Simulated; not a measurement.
# Run report: MnO, single-point calculation (part 2 of 2)

Continued. System: MnO (Fm-3m, 6 atoms in the cell). Method: DFT, PBE, PAW, plane waves, scalar-relativistic; cutoff 420 eV, 4×5×3 k-mesh, Fermi–Dirac smearing of 0.02 eV, non-collinear spins. The structure derives from an entry of the Crystallography Open Database. It belongs to a series of runs on one base structure; here: flat spiral with wave vector (1 0 0) of the cell.

Geometry of the input (Å; fractional positions):
```
2.2172  2.2172  4.4345
4.4345  2.2172  2.2172
4.4345  6.6517  2.2172
Mn 0.0000  0.0000  0.0000
Mn 0.3333  0.6667  0.6667
Mn 0.6667  0.3333  0.3333
O  0.0000  0.5000  0.5000
O  0.3333  0.1667  0.1667
O  0.6667  0.8333  0.8333
```

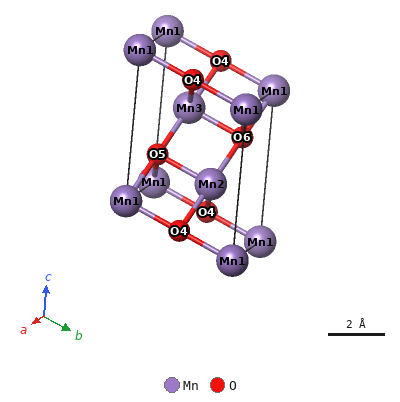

**Figure 1.** The structure as given in the input (ball-and-stick view of the reduced cell, seen slightly off an axis; atoms are numbered from 1 in the order of the input).

```
SCF converged after 19 iterations
Magnetization: |M| = 0.0082 μB,  M = (-0.0071, +0.0041, +0.0000) μB
Absolute magnetization: 13.7277 μB (∫|m|, with the PAW one-centre terms)
  site 0: m = (+4.0784, -0.0021, +0.0000) μB, |m| = 4.0784 μB  (R = 0.91 Å)
  site 1: m = (-2.0374, +3.5331, +0.0000) μB, |m| = 4.0785 μB  (R = 0.91 Å)
  site 2: m = (-2.0468, -3.5276, +0.0000) μB, |m| = 4.0784 μB  (R = 0.91 Å)
  site 3: m = (-0.0034, +0.0001, +0.0000) μB, |m| = 0.0034 μB  (R = 0.91 Å)
  site 4: m = (+0.0015, -0.0027, +0.0000) μB, |m| = 0.0031 μB  (R = 0.91 Å)
  site 5: m = (+0.0015, +0.0029, +0.0000) μB, |m| = 0.0032 μB  (R = 0.91 Å)
Free energy (F): -13398.892675 eV
Harris-Foulkes:  -13398.892675 eV  (|F-HF|=4.22e-8)
Internal energy: -13398.892258 eV  (E = F + TS)
E sigma→0 (E₀):  -13398.892467 eV
Entropy (-TS):   -0.000417 eV (-0.070 meV/atom)
Fermi energy:    13.602616 eV
--- Per-component energies (eV) ---
  E_band       = -735.381364
  E_kinetic    = 1422.605550
  E_local      = -6667.437971  (includes V_loc(G=0)·N_el)
  E_nonlocal   = 907.853901
  E_hartree    = 2674.054306
  E_xc         = -553.992348
  E_vxc        = -707.694596  (∫ρ·V_xc dr)
  E_paw        = -4397.957745  (= ΣΔE_a)
  E_vpaw       = -1038.827347  (= ΣTr[D̂ρ^β])
  E_aug_tail   = 0.007130  (compensation charges beyond the density's cutoff)
  E_ewald      = -6784.025080
  E_smearing   = -0.000417  (= −TS)
  E_closure    = 0.000000  (closes the sum)
  Σ components = -13398.892675   (vs F -13398.892675, Δ=0.00e0)
--- Forces (eV/Å), atoms counted from 1 ---
  atom   1  Mn     0.00005754    -0.00000010     0.00005527
  atom   2  Mn     0.00004513     0.00000029     0.00004411
  atom   3  Mn    -0.00010267    -0.00000029    -0.00009935
  atom   4  O     -0.00003680    -0.00000027    -0.00003809
  atom   5  O     -0.00004488    -0.00000013    -0.00004614
  atom   6  O      0.00008168     0.00000047     0.00008424
  max |Σ_I F_I| component: 4.00e-8 eV/Å
--- Stress (GPa, compression-positive) ---
        1.321882      -0.009271      -1.248524
       -0.009271       0.669059      -0.013586
       -1.248524      -0.013586       1.258144
  P = ⅓ Tr σ = 1.0830 GPa (10.830 kbar)
--- Band table (eV; the first three rows and the last of 31) ---
  k-point 0: bands = ["-68.1071", "-68.1070", "-68.1028", "-63.2938", "-63.2935", "-63.2886", "-36.9071", "-36.8887", "-36.8861", "-36.8860", "-36.8667", "-36.8666", "-36.8541", "-36.8464", "-36.8463", "-32.1838", "-32.1734", "-32.1573", "-32.1570", "-32.1464", "-32.1454", "-32.1452", "-32.1371", "-32.1369", "-6.5356", "-6.5353", "-5.5036", "-5.5023", "-5.5022", "-5.5009", "6.5786", "6.8264", "6.8267", "7.1284", "7.2810", "7.3115", "7.3116", "7.3601", "7.8485", "8.1406", "8.1410", "8.5748", "9.9911", "9.9914", "9.9959", "9.9962", "9.9972", "9.9974", "10.5780", "10.5782", "10.6716", "10.6720", "10.8382", "10.8609", "10.8616", "11.1970", "11.3043", "11.3048", "11.6129", "11.8743", "11.8755", "11.9325", "13.2364", "13.6480", "13.6489", "14.4728", "14.4729", "14.5629", "14.9948", "14.9953", "15.0043", "15.0048", "15.4539", "15.4543", "15.5189", "15.6085"]
  k-point 1: bands = ["-68.1064", "-68.1064", "-68.1042", "-63.2930", "-63.2928", "-63.2902", "-36.9010", "-36.8971", "-36.8910", "-36.8826", "-36.8700", "-36.8611", "-36.8511", "-36.8492", "-36.8464", "-32.1774", "-32.1738", "-32.1667", "-32.1642", "-32.1466", "-32.1427", "-32.1406", "-32.1370", "-32.1362", "-6.1898", "-6.1893", "-5.6416", "-5.6411", "-5.5355", "-5.5352", "5.8211", "5.8272", "6.4768", "6.5187", "7.5997", "7.6157", "7.7546", "7.8703", "7.9374", "7.9564", "8.0101", "8.3448", "8.3824", "8.5983", "9.1190", "9.1706", "9.1852", "9.2809", "10.3359", "10.7165", "10.7854", "11.0683", "11.2222", "11.2851", "11.2914", "11.3843", "11.5529", "12.0895", "12.3821", "12.4832", "12.7474", "12.9775", "12.9864", "14.0380", "14.7199", "14.7750", "15.1202", "15.2735", "15.3281", "15.3420", "15.5142", "15.5630", "15.6416", "15.6706", "15.7643", "16.3797"]
  k-point 2: bands = ["-68.1059", "-68.1056", "-68.1032", "-63.2923", "-63.2918", "-63.2889", "-36.9015", "-36.8935", "-36.8860", "-36.8819", "-36.8710", "-36.8657", "-36.8629", "-36.8578", "-36.8564", "-32.1779", "-32.1680", "-32.1650", "-32.1615", "-32.1568", "-32.1558", "-32.1488", "-32.1474", "-32.1375", "-6.1440", "-6.1437", "-5.5592", "-5.5588", "-5.5280", "-5.5277", "6.4768", "6.4854", "6.8201", "6.8287", "7.5607", "7.6235", "7.6244", "7.7689", "7.7844", "7.7907", "7.9950", "8.1679", "8.1816", "8.2802", "8.8085", "8.9610", "9.0727", "9.0990", "10.7802", "10.8226", "10.9855", "11.0007", "11.0593", "11.1307", "11.2652", "11.2768", "11.4482", "11.8971", "12.1145", "12.2022", "12.2505", "12.7063", "12.7351", "14.6220", "14.6719", "14.8488", "15.0252", "15.0568", "15.1402", "15.2751", "15.3355", "15.5453", "15.5638", "15.6332", "15.9788", "16.0630"]
  k-point 30: bands = ["-68.1064", "-68.1058", "-68.1042", "-63.2928", "-63.2921", "-63.2902", "-36.9020", "-36.8980", "-36.8856", "-36.8774", "-36.8749", "-36.8633", "-36.8548", "-36.8532", "-36.8477", "-32.1789", "-32.1740", "-32.1613", "-32.1580", "-32.1519", "-32.1469", "-32.1468", "-32.1385", "-32.1380", "-6.0881", "-6.0876", "-5.6461", "-5.6404", "-5.6379", "-5.6327", "6.1489", "6.1498", "6.6683", "6.6907", "7.4191", "7.4514", "7.8475", "7.9002", "8.0280", "8.1422", "8.3168", "8.4848", "8.4878", "8.6108", "8.6541", "8.8264", "8.9556", "8.9867", "10.4906", "10.6522", "10.9403", "11.0112", "11.1616", "11.1694", "11.1930", "11.2972", "11.4775", "12.0574", "12.3548", "12.4450", "12.4491", "12.7899", "13.0024", "14.1868", "14.6935", "14.8593", "15.0875", "15.1595", "15.2013", "15.2936", "15.4726", "15.5682", "15.6544", "15.9224", "16.0376", "16.1221"]
```

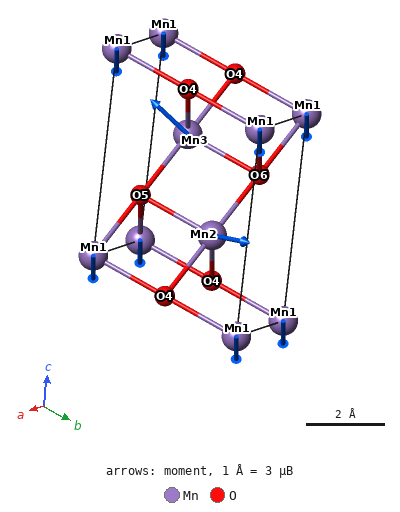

**Figure 2.** Magnetic moments of the sites as blue arrows (ball-and-stick view of the reduced cell, seen slightly off an axis; atoms are numbered from 1 in the order of the input); small moments hardly show. Site moments: all 3 Mn atoms (4.08 μB). They are counted near the atoms and needn't add up to the moment of the cell.

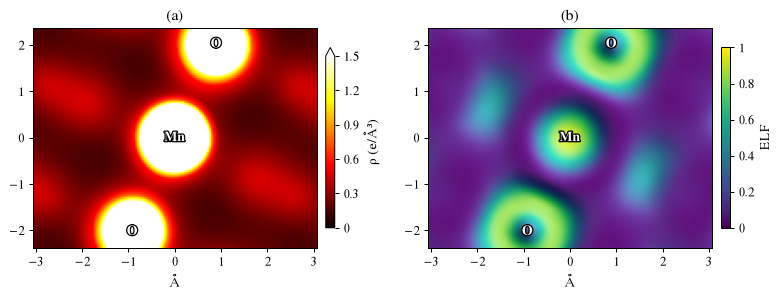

**Figure 3.** (a) valence charge density (pseudo); (b) electron localisation function on the (100) plane of the calculation cell. Atoms in the plane: Mn and O. Mn–O (2.22 Å): ρ at the midpoint is about 0.37 e/Å³; the ELF is about 0.10 at the midpoint. Away from the nuclei the density in this plane falls to 0.09 e/Å³ at its lowest. The strong features right at Mn lie inside the PAW spheres (semicore, d or f shells) and say nothing about bonding. The plotted fields are those of the smooth pseudo-waves, so they aren't physical inside the PAW spheres.

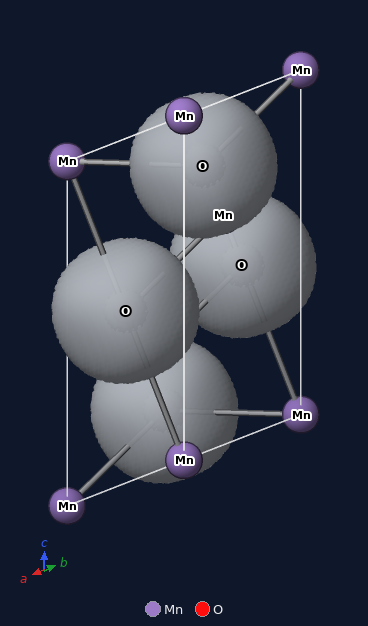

**Figure 4.** Isosurface of the ELF at 0.6 (grey), seen along [110]. Core shells and regions of very low density are left out. Sticks mark near contacts. The outline is the calculation cell. Profiles from the grid: Mn–O (2.22 Å): the ELF is about 0.10 at the midpoint.

Results in brief

| quantity | value |
| --- | --- |
| outcome | converged |
| space group (tolerance 0.01 Å) | Fm-3m (225) |
| electrons treated | 63 |
| free energy | −13398.8927 eV |
| Fermi energy | 13.603 eV |
| net moment of the cell | 0.01 μB |
| integrated absolute moment | 13.73 μB |
| pressure | 1.08 GPa |
| largest force (length of the vector) | under 0.001 eV/Å |
| wall time | 43 s (CPU time 2.8 min) |
| peak memory | 0.7 GiB |

Warnings of the run: the k-point mesh lowers the symmetry that the run can use. The k-point mesh may be coarse for a cell of this size, so the results may not be converged.

Hardware: 4 threads of Arm Neoverse V1. The host was shared, and the program was a development build.
